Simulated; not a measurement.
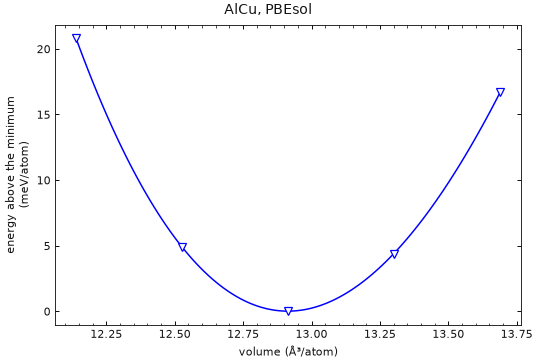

Plotted: energy above the minimum against volume for AlCu, space group Pm-3m (No. 221).

The given structure:
```xyz
2
Lattice="2.9560 0.0000 0.0000 0.0000 2.9560 0.0000 0.0000 0.0000 2.9560" Properties=species:S:1:pos:R:3 pbc="T T T"
Al    0.0000    0.0000    0.0000
Cu    1.4780    1.4780    1.4780
```

Method: third-order Birch-Murnaghan fit to density functional energies at scaled volumes of the given relaxed cell, shape and atoms relaxed at each volume (as far as symmetry leaves them free); energies count from the fitted minimum; plane waves with PAW datasets, Γ-centred k mesh. Level: PBEsol, no spin polarisation.

wave cutoff 420 eV; k mesh 14×14×14; occupations Gaussian; smearing width 0.1 eV.

From this curve and the settings, what does the calculation give for the pressure at the same points?

The pressure falls from 9.13 GPa at volume 12.140 Å³/atom to −6.51 GPa at 13.690 Å³/atom, and changes sign near 12.91 Å³/atom.

```json
{"volume (Å³/atom)": "12.140", "pressure (GPa)": "9.13"}
{"volume (Å³/atom)": "12.527", "pressure (GPa)": "4.17"}
{"volume (Å³/atom)": "12.915", "pressure (GPa)": "0.00"}
{"volume (Å³/atom)": "13.302", "pressure (GPa)": "-3.53"}
{"volume (Å³/atom)": "13.690", "pressure (GPa)": "-6.51"}
```

Wall time of the runs with 2 atoms in the input, where recorded: PBEsol single point (4 runs), 2 to 3 s each; PBEsol cell relaxation, 11 s. They ran on one thread of AMD EPYC 7R43 (Zen 3). Launch command: `dft run input.yaml --threads 1 --pin off --max-ram 2560MiB --backend cpu --events-out ev --progress --plain --runs-dir out`. This isn't a like-for-like benchmark. The hosts were shared with other jobs. The program was a development build.
